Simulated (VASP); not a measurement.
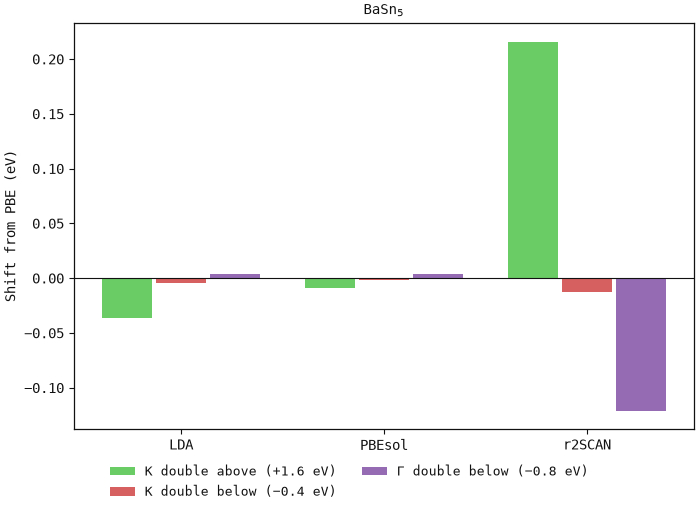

Levels near the Fermi level of BaSn₅, space group P6/mmm, 6 atoms in the cell (a = 5.346 Å, c = 7.064 Å (hexagonal axes)), a metal, by four methods on one cell, as shifts from PBE. Each level is counted from the Fermi level of its run and named by k point, degeneracy (spin aside) and side; the legend gives its PBE energy.

> Which method departs most from PBE, and how?

r2SCAN: it moves K double above by +0.22 eV, K double below by −0.01 eV and Γ double below by −0.12 eV. At these levels the other methods stay within 0.04 eV of PBE.

| method | K double above (eV) | K double below (eV) | Γ double below (eV) |
| --- | --- | --- | --- |
| LDA | 1.60 | −0.43 | −0.84 |
| PBE | 1.64 | −0.42 | −0.84 |
| PBEsol | 1.63 | −0.43 | −0.84 |
| r2SCAN | 1.85 | −0.44 | −0.96 |

Settings. LDA: VASP PAW LDA potentials, release 64 (Ba_sv, Sn_d), 9×9×5 k mesh, 520 eV cutoff, Methfessel-Paxton smearing of 0.1 eV (VASP). PBE: VASP PAW PBE potentials, release 64 (Ba_sv, Sn_d), 9×9×5 k mesh, 520 eV cutoff, Methfessel-Paxton smearing of 0.1 eV (VASP 6.6.1). PBEsol: VASP PAW PBE potentials, release 64 (Ba_sv, Sn_d), 9×9×5 k mesh, 520 eV cutoff, Methfessel-Paxton smearing of 0.1 eV (VASP). r2SCAN: VASP PAW PBE potentials, release 64 (Ba_sv, Sn_d), 9×9×5 k mesh, 520 eV cutoff, Methfessel-Paxton smearing of 0.1 eV (VASP). No run carries moments or holds spin-orbit coupling.

Spin-orbit coupling is left out, which matters for Ba and Sn. The cell was derived from a database entry in an earlier step, so it needn't be the measured one. PBEsol and r2SCAN: the PAW data sets were made with another functional. The Fermi levels are those of this mesh and smearing.

Wall times with 6 atoms in the input: LDA band structure, 2.2 min; PBE band structure, 2.3 min; PBEsol band structure, 3.3 min; r2SCAN band structure, 11 min. They ran on 4 MPI ranks of AMD EPYC 9R45 (Zen 5) or Intel Xeon 6975P-C (Granite Rapids). Launch command: `mpirun -np 4 vasp_std > vasp.out`. This isn't a like-for-like benchmark. The hosts were shared with other jobs.
